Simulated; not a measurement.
## Mo: single-point calculation

- system: Mo (Cmcm, 2 atoms in the cell)
- method: DFT PBEsol, scalar-relativistic, plane waves, PAW, no spin polarisation

The structure derives from an entry of the Crystallography Open Database. It belongs to a series of runs on one base structure; here: mode 4 (139.8 1/cm) frozen in, largest displacement +0.037 A. Figures and captions count atoms from 1; the log counts them from 0 in places.

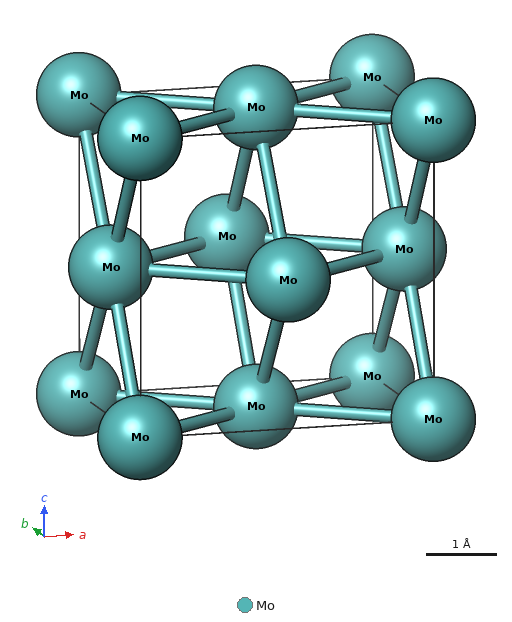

The input geometry (ball-and-stick view of the cell 2 times as large as that of the calculation, set on its symmetry axes, seen slightly off an axis). An atom can appear more than once, as a periodic image. Near neighbours in the periodic cell (some may lie outside the picture): Mo has 8 Mo at 2.67 to 2.75 Å.

Input
```yaml
crystal:
  lattice:
    - [-1.5646534271, 1.5646534271, 1.5646534271]
    - [1.5646534271, -1.5646534271, 1.5646534271]
    - [3.1293068543, 3.1293068543, 0.0]
  atoms:
    - { symbol: Mo, position: [0.0119834844, 0.0119834844, 0.0] }
    - { symbol: Mo, position: [0.4880165156, 0.4880165156, 0.5] }
basis:
  ecutwfc: 420
kpoints:
  mp_grid: { grid: [24, 24, 14] }
hamiltonian:
  xc: pbesol
scf:
  occupations: { method: gaussian, width: 0.15 }
output:
  forces: true
  stress: true
  eigenvalues: true
  write_density: true
  write_potential: true
  elf: true
  volumetric_format: npy
```

Hardware: 2 threads of Arm Neoverse V1, 24 GiB of memory available, shared host.

Run as:
```bash
dft run input.yaml --threads 2 --pin off --max-ram 5120MiB --backend cpu --events-out ev --progress --plain --runs-dir out
```

The program's output
```
Engine: dft, aarch64-unknown-linux-gnu
Pseudopotentials: kind: paw
Pseudopotential: Mo, paw, valence charge 14, recommended cutoff 420 eV (normal), Mo.paw
Functional definition: PBEsol
  exchange = pbesol_x
  correlation = pbesol_c
Crystal: 2 atoms, lattice volume = 30.644 Å³
Basis set: ecut = 420 eV, 609 PW (Γ), exchange–correlation on 40×40×60 points (8 copies of the dense FFT grid, shifted against one another)
Bands: 18, of which v1, the nominal top of the filled ones, is band 14 counted from 1 (13 counted from 0)
Symmetry: 8 space group operations
Space group: Cmcm (ITA 63), of the structure as read, at distance tolerance 3.1e-5 Å
k-points: 1256 of 8064
Non-local potential: Mo, projectors of the file, l = 0: 3, l = 1: 2, l = 2: 2, l = 3: 1
PAW form: soft (Blöchl's): semilocal exchange-correlation on the pseudo side does not see the compensation charge
PAW frozen core: Mo, regenerated for the run's functional, and the local potential with it (the file was generated under x = pbe(κ = 0.804, μ = 0.2195149727645171), c = pbe(β = 0.06672455060314922))
PAW one-centre angular grid: Mo, 590 points (default); XC on 64 Gauss nodes
Initial density: superposition of atomic densities (neutral atoms: chi_scale 0, normalization atom), corrected by the library's trained network
Initial wavefunctions: pseudopotential atomic-orbital guess
Functional: x = pbesol(κ = 0.804, μ = 0.12345679012345678), c = pbesol(β = 0.046)
SCF iter   1: F=—  HF=-9794.938971 eV  |F-HF|=—  |Δ(HF+E_count)|=         —  Δρ=6.33e-3  dr2=8.17e-3  ethr=1.77e-3  ⟨swp⟩=5.1  Hψ=99356  notcnv=0
preconditioner: auto → none  [metal: Δε(μ)=0.001 eV  Ē_g=4.851 eV  σ=0.150 eV  W_gap=0.00  n_scr=6 (ndim 8)  ℏωp=23.2 eV  f_vac=0.000  D(μ)=1.25/eV (n_scr^D=6)  sad-step TF]
SCF iter   2: F=—  HF=-9794.936791 eV  |F-HF|=—  |Δ(HF+E_count)|=   2.18e-3  Δρ=3.39e-3  dr2=2.19e-3  ethr=2.92e-5  ⟨swp⟩=1.7  Hψ=39632  notcnv=0
SCF iter   3: F=—  HF=-9794.936064 eV  |F-HF|=—  |Δ(HF+E_count)|=   7.27e-4  Δρ=3.23e-4  dr2=3.06e-5  ethr=7.80e-6  ⟨swp⟩=2.0  Hψ=29670  notcnv=0
SCF iter   4: F=—  HF=-9794.936076 eV  |F-HF|=—  |Δ(HF+E_count)|=   1.26e-5  Δρ=5.28e-5  dr2=2.99e-7  ethr=1.09e-7  ⟨swp⟩=2.5  Hψ=38664  notcnv=0
iter 5 did not close the SCF: its close was put off for the readings that it lacked (scf_convergence_deferred on its scf_iter line)
SCF iter   5: F=-9794.936076 eV  HF=-9794.936077 eV  |F-HF|=5.93e-8  |Δ(HF+E_count)|=   3.75e-7  Δρ=1.71e-5  dr2=8.10e-8  ethr=1.07e-9  ⟨swp⟩=2.0  Hψ=40156  notcnv=0
SCF iter   6: F=-9794.936076 eV  HF=-9794.936076 eV  |F-HF|=3.04e-9  |Δ(HF+E_count)|=   2.64e-8  Δρ=4.77e-6  dr2=4.63e-9  ethr=2.89e-10  ⟨swp⟩=5.3  Hψ=135350  notcnv=0
SCF 1 converged in 6 iterations: F = -9794.936076 eV  dr2 = 4.63e-9
  greatest PAW one-centre occupation: 0.999 electrons in one spin orbital (limit 2), on the Mo atom at site 1 (counted from 0), in its partial waves of l = 0
```

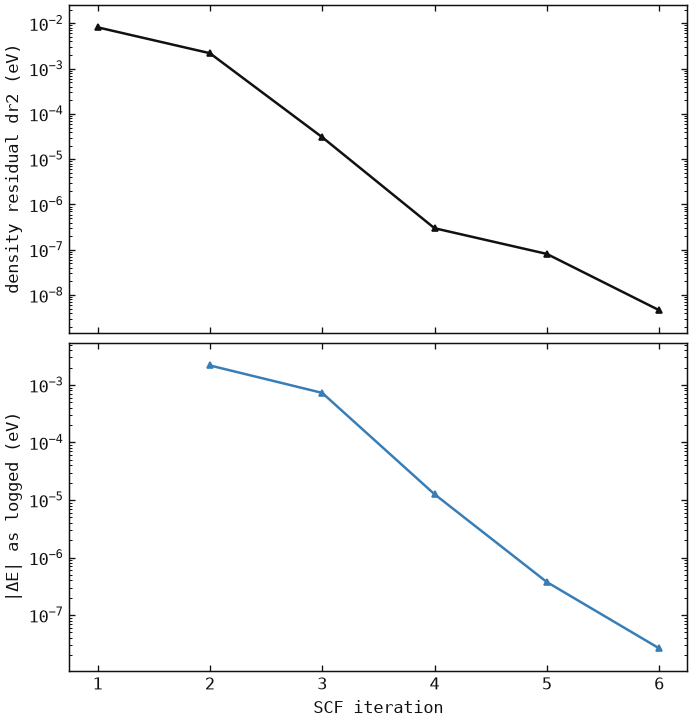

Convergence of the self-consistent field: density residual dr2 and size of the energy change against the SCF iteration. The residual falls at every step.

```
SCF converged after 6 iterations
Free energy (F): -9794.936076 eV
Harris-Foulkes:  -9794.936076 eV  (|F-HF|=3.04e-9)
Internal energy: -9794.921913 eV  (E = F + TS)
E sigma→0 (E₀):  -9794.928995 eV
Entropy (-TS):   -0.014163 eV (-7.082 meV/atom)
Fermi energy:    21.483622 eV
--- Per-component energies (eV) ---
  E_band       = -99.306911
  E_kinetic    = 883.365562
  E_local      = -1542.125495  (includes V_loc(G=0)·N_el)
  E_nonlocal   = 289.178234
  E_hartree    = 509.245579
  E_xc         = -365.459800
  E_vxc        = -457.808335  (∫ρ·V_xc dr)
  E_paw        = -6287.700975  (= ΣΔE_a)
  E_vpaw       = -290.405314  (= ΣTr[D̂ρ^β])
  E_aug_tail   = 0.000081  (compensation charges beyond the density's cutoff)
  E_ewald      = -3281.843697
  E_core_change = 0.418599  (= ΣΔE_core)
  E_smearing   = -0.014163  (= −TS)
  E_closure    = 0.000000  (closes the sum)
  Σ components = -9794.936076   (vs F -9794.936076, Δ=0.00e0)
--- Forces (eV/Å), atoms counted from 1 ---
  atom   1  Mo     0.00000000     0.00000000    -0.29274616
  atom   2  Mo    -0.00000000     0.00000000     0.29274616
  max |Σ_I F_I| component: 5.55e-17 eV/Å
--- Stress (GPa, compression-positive) ---
        0.319045       0.255180       0.000000
        0.255180       0.319045       0.000000
        0.000000       0.000000       0.315219
  P = ⅓ Tr σ = 0.3178 GPa (3.178 kbar)
--- Band table (eV; the first three rows and the last of 1256) ---
  k-point 0: bands = ["-39.7334", "-39.4415", "-14.4713", "-13.4390", "-12.9793", "-12.9688", "-12.9663", "-12.9538", "14.1295", "16.0117", "17.9676", "20.0436", "20.0465", "20.0828", "23.1349", "23.1483", "23.1637", "23.1917"]
  k-point 1: bands = ["-39.7298", "-39.4453", "-14.4537", "-13.4337", "-12.9792", "-12.9739", "-12.9723", "-12.9690", "14.1880", "16.0337", "17.9885", "20.0099", "20.0411", "20.1384", "22.8696", "23.0817", "23.1644", "23.3002"]
  k-point 2: bands = ["-39.7193", "-39.4563", "-14.4014", "-13.4183", "-13.0327", "-12.9901", "-12.9788", "-12.9693", "14.3597", "16.0960", "18.0507", "19.9123", "20.0213", "20.3038", "22.4001", "22.9416", "23.1677", "23.2968"]
  k-point 1255: bands = ["-39.3429", "-39.3429", "-14.2390", "-14.2390", "-13.7444", "-13.7444", "-13.4796", "-13.4796", "16.9391", "16.9391", "18.0277", "18.0277", "20.6059", "20.6059", "21.8808", "21.8808", "25.9682", "25.9682"]
```

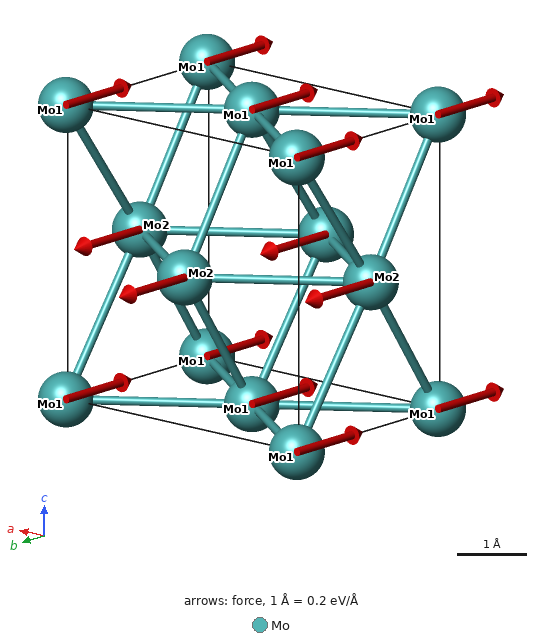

Forces on the atoms as red arrows (ball-and-stick view of the cell 2 times as large as that of the calculation, set on its symmetry axes, seen at an oblique angle; atoms are numbered from 1 in the order of the input). The largest act on Mo1, Mo2 (0.29 eV/Å). The geometry is not a stationary point of this energy.

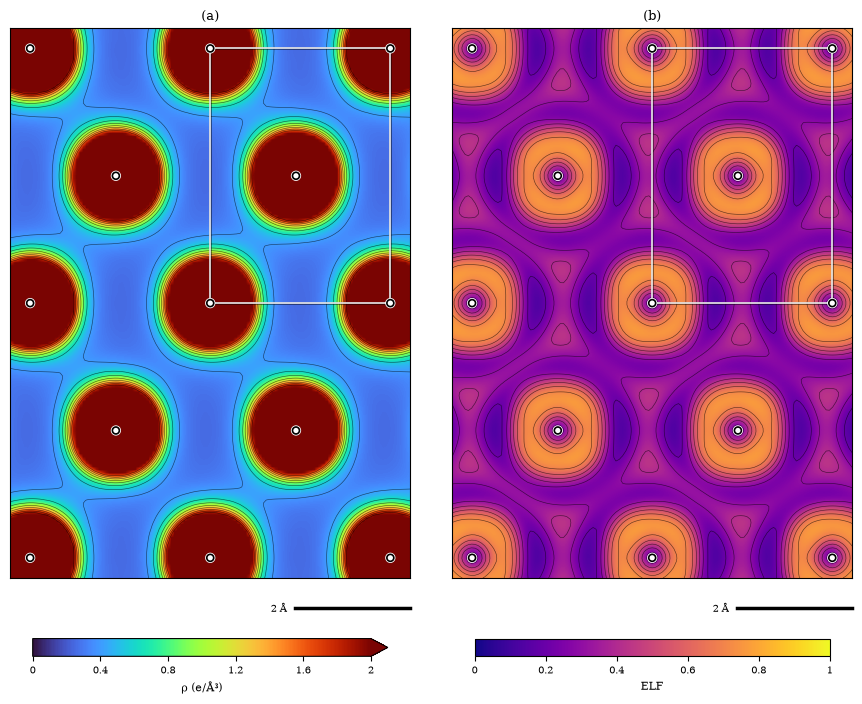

(a) valence electron density; (b) ELF on the (100) plane of the conventional cell. Circles mark the nuclei in the plane (Mo). The section cuts through Mo sites. Mo–Mo (2.67 Å): the density is about 0.42 e/Å³ at the midpoint; the ELF is about 0.30 at the midpoint (no shared electron pair). Mo–Mo (2.75 Å): ρ at the midpoint is about 0.36 e/Å³; the ELF is about 0.30 at the midpoint (no shared electron pair). Away from the nuclei the density in this plane falls to 0.25 e/Å³ at its lowest. The strong features right at Mo lie inside the PAW spheres (semicore, d or f shells) and say nothing about bonding. The plotted fields are those of the smooth pseudo-waves, so they aren't physical inside the PAW spheres.

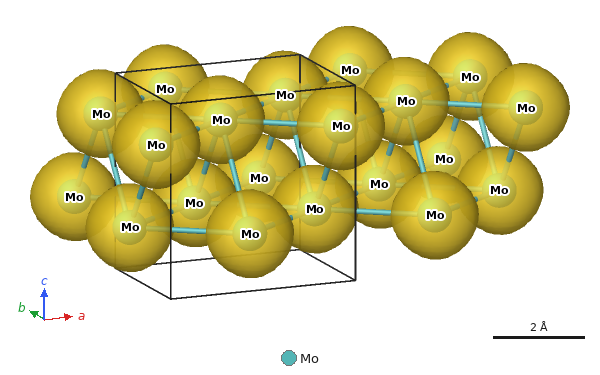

Isosurface of the valence electron density at 0.8 e/Å³ (yellow), seen slightly off an axis. Sticks mark near contacts. The outline is the cell set on symmetry axes. At this value the density breaks into separate islands; it holds about 70 % of the electrons treated as valence (semicore included). It is pinched off along the Mo–Mo (2.67 Å), Mo–Mo (2.71 Å) and Mo–Mo (2.75 Å) contacts. On the grid the lowest density along these lines, outside the cores, is 0.42 e/Å³ (Mo–Mo, 2.67 Å), 0.39 e/Å³ (Mo–Mo, 2.71 Å) and 0.36 e/Å³ (Mo–Mo, 2.75 Å).

Key numbers

```tsv
quantity	value
outcome	converged
space group (tolerance 0.01 Å)	Cmcm (63)
electrons treated	28
free energy	−9794.9361 eV
Fermi energy	21.484 eV
gap on the k-point mesh	none (metallic)
pressure	0.32 GPa
largest force (length of the vector)	0.293 eV/Å
wall time	22 s (CPU time 44 s)
peak memory	0.76 GiB
```
